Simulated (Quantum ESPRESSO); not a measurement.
**LiO: 7 runs along one coordinate**

System: LiO (2 atoms in the cell).
Method: Kohn-Sham DFT of a periodic cell, PBE, SSSP 1.3 efficiency PBE, no spin polarisation (Quantum ESPRESSO 7.5).

The 7 runs differ only in the geometry, by an even scaling of the cell at fixed fractional positions. The structure derives from a Materials Project entry.

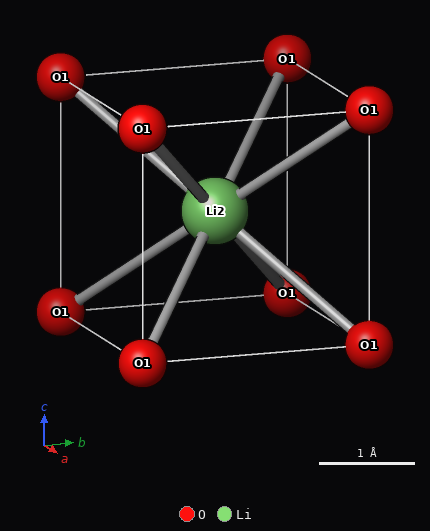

Figure 1. The structure of run 4 (ball-and-stick view of the cell of the calculation, seen slightly off an axis; atoms are numbered from 1 in the order of the input).

### Input of run 4
```
&CONTROL
  calculation = 'scf'
  prefix = 'pwscf'
  outdir = './tmp'
  pseudo_dir = './pseudo'
  tprnfor = .true.
  tstress = .true.
  disk_io = 'nowf'
/
&SYSTEM
  ibrav = 0
  nat = 2
  ntyp = 2
  ecutwfc = 55
  ecutrho = 440
  nbnd = 10
  occupations = 'smearing'
  smearing = 'fd'
  degauss = 0.00367493
/
&ELECTRONS
  conv_thr = 4d-10
  electron_maxstep = 120
  mixing_beta = 0.5
/
ATOMIC_SPECIES
O     15.9990 O.pbe-n-kjpaw_psl.0.1.UPF
Li     6.9400 li_pbe_v1.4.uspp.F.UPF
CELL_PARAMETERS angstrom
   2.5381210000    0.0000000000    0.0000000000
   0.0000000000    2.5381210000    0.0000000000
   0.0000000000    0.0000000000    2.5381210000
ATOMIC_POSITIONS crystal
O      0.0000000000    0.0000000000    0.0000000000
Li     0.5000000000    0.5000000000    0.5000000000
K_POINTS automatic
10 10 10 0 0 0
```

Command:
```bash
OMP_NUM_THREADS=1 pw.x -in pw.in > pw.out
```

Run 6 differs from it as follows:
```diff
-   2.5381210000    0.0000000000    0.0000000000
-   0.0000000000    2.5381210000    0.0000000000
-   0.0000000000    0.0000000000    2.5381210000
+   2.5715211592    0.0000000000    0.0000000000
+   0.0000000000    2.5715211592    0.0000000000
+   0.0000000000    0.0000000000    2.5715211592
```

### Results, with one run withheld

```tsv
run	volume per atom (Å³)	free energy per atom, from the lowest run given (meV)	pressure (GPa)
1	7.685	0.00	0.48
2	7.848	0.28	−1.35
3	8.012	2.31	−3.00
4	8.175	5.96	−4.47
5	8.339	11.03	−5.79
6	8.502	?	?
7	8.666	24.84	−8.03
```

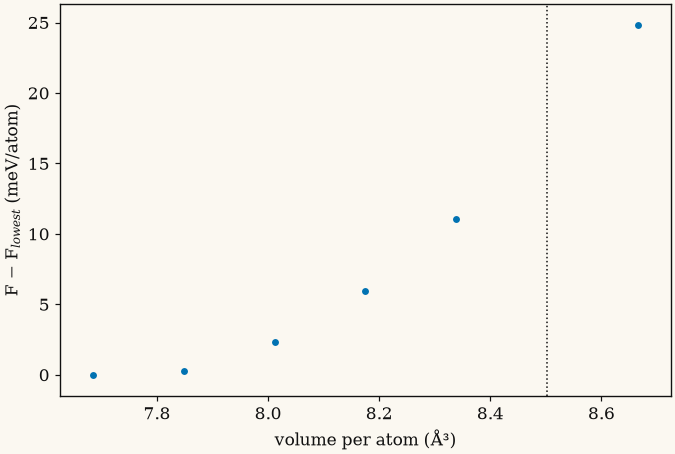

Figure 2. Free energy per atom of the runs given; the dotted line marks run 6.

Fit the runs given and predict run 6.

A cubic polynomial in V^(−2/3) (the Birch–Murnaghan form), fitted to the 6 runs given, misses them by at most 0.01 meV per atom. With x = V^(−2/3) − 0.24773 Å⁻², it reads F = 4.3321 − 1141.2 x + 72787 x² + 47872 x³ (meV per atom). At run 6 it gives 17.35 meV per atom, and the run itself gives 17.36. The slope of the fit gives a pressure −dF/dV of −6.78 GPa there, and the run prints −6.98 GPa. The two needn't agree exactly: the fit is approximate, and the printed stress carries an error of its own. The fit has its minimum at 7.743 Å³ per atom, where V d²F/dV² gives 88.7 GPa: the bulk modulus at this level, since symmetry fixes the shape and the positions.

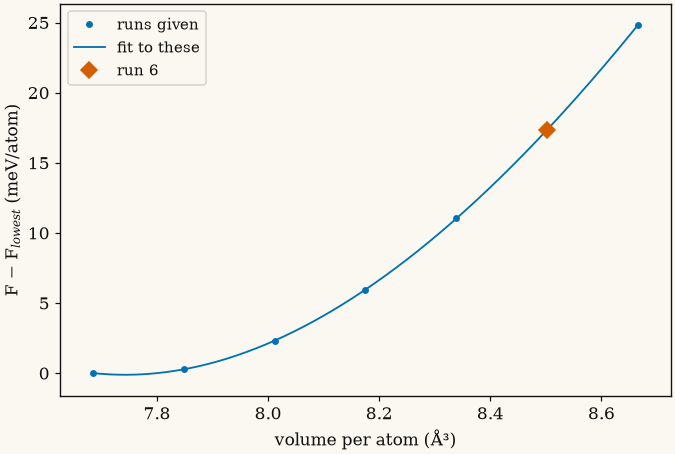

Figure 3. The fit and the withheld run.

### Some lines of the output (run 6)
```
[...]
     unit-cell volume          =     114.7538 (a.u.)^3
     number of k points=    56  Fermi-Dirac smearing, width (Ry)=  0.0037
     total energy              =     -56.13351028 Ry
     total energy              =     -56.13346893 Ry
     total energy              =     -56.13359676 Ry
     total energy              =     -56.13370842 Ry
     total energy              =     -56.13371336 Ry
     total energy              =     -56.13371345 Ry
     the Fermi energy is     3.0985 ev
!    total energy              =     -56.13371345 Ry
     The total energy is F=E-TS. E is the sum of the following terms:
     Computing stress (Cartesian axis) and pressure
          total   stress  (Ry/bohr**3)                   (kbar)     P=      -69.75
```

Notes: The cell holds an odd number of electrons but the run has no spin polarisation.

Timing: 7 timed runs behind this (PBE single point; inputs of 2 atoms) took 4.3 to 4.9 s of wall time each (median 4.8 s), on one thread of Arm Neoverse V2. The hosts were shared with other jobs, which can slow a run.
